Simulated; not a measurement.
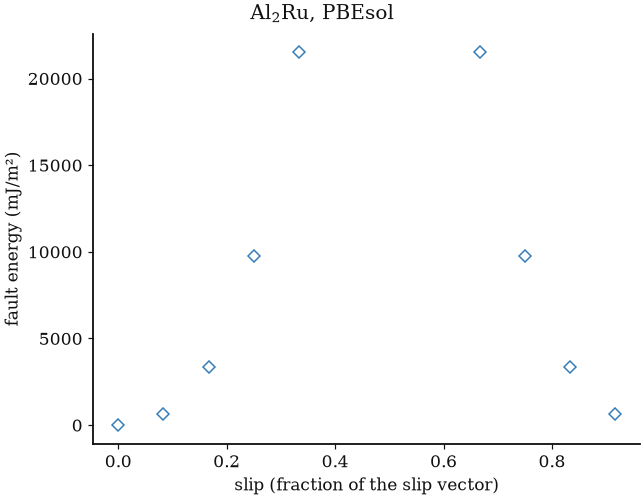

The figure shows the fault energy against slip for Al₂Ru, space group I4/mmm (No. 139).

The given structure:
```yaml
crystal:
  lattice:
    - [-3.12136, 0.00000, 0.00000]
    - [0.00000, -3.12136, 0.00000]
    - [0.00000, 0.00000, 16.84621]
  atoms:
    - { symbol: Al, position: [0.50000, 0.50000, 0.36929] }
    - { symbol: Al, position: [0.00000, 0.00000, 0.11929] }
    - { symbol: Al, position: [0.50000, 0.50000, 0.86929] }
    - { symbol: Al, position: [0.00000, 0.00000, 0.61929] }
    - { symbol: Al, position: [0.00000, 0.00000, 0.96021] }
    - { symbol: Al, position: [0.50000, 0.50000, 0.71021] }
    - { symbol: Al, position: [0.00000, 0.00000, 0.46021] }
    - { symbol: Al, position: [0.50000, 0.50000, 0.21021] }
    - { symbol: Ru, position: [0.00000, 0.00000, 0.28975] }
    - { symbol: Ru, position: [0.50000, 0.50000, 0.03975] }
    - { symbol: Ru, position: [0.00000, 0.00000, 0.78975] }
    - { symbol: Ru, position: [0.50000, 0.50000, 0.53975] }
```

Computed with an electronic-structure code: rigid slide of a crystal across a plane by tilting cell vector c, one fault a cell, unrelaxed, by plane-wave density functional theory with PAW datasets, free energies less that of the undisturbed cell; scalar-relativistic. Level: PBEsol, no spin polarisation.

wave cutoff 420 eV; k mesh 15×15×3; occupations Gaussian; smearing width 0.15 eV; k shift (0, 0, 0) (mesh steps); start relaxed; height of the cut 0 (fraction of cell vector c); slip vector (1, -1) (multiples of cell vectors a and b).

The points at slip 0.6667, 0.75, 0.8333 and 0.9167 follow from computed ones by symmetry.

From this curve and the settings, what does the calculation give for the shear traction at the same points?

The shear traction goes from 0 GPa at slip 0.0000 to −39 GPa at 0.9167, not monotonically, with a high of 388 GPa at 0.3333 and a low of −388 GPa at 0.6667.

| slip (fraction of the slip vector) | shear traction (GPa) |
| --- | --- |
| 0.0000 | 0 |
| 0.0833 | 39 |
| 0.1667 | 115 |
| 0.2500 | 244 |
| 0.3333 | 388 |
| 0.6667 | −388 |
| 0.7500 | −244 |
| 0.8333 | −115 |
| 0.9167 | −39 |

Keep in mind: atoms far too close at some points of the scan.

Run times: 5 of the runs behind this (PBEsol single point; inputs of 12 atoms) needed 14 to 60 s of wall time each (median 53 s), on 2 threads of Intel Xeon Platinum 8488C (Sapphire Rapids). Launch command: `dft run input.yaml --threads 2 --pin off --max-ram 5120MiB --backend cpu --events-out ev --progress --plain --runs-dir out`. The hosts were shared, so the times are rough. The program was a development build.
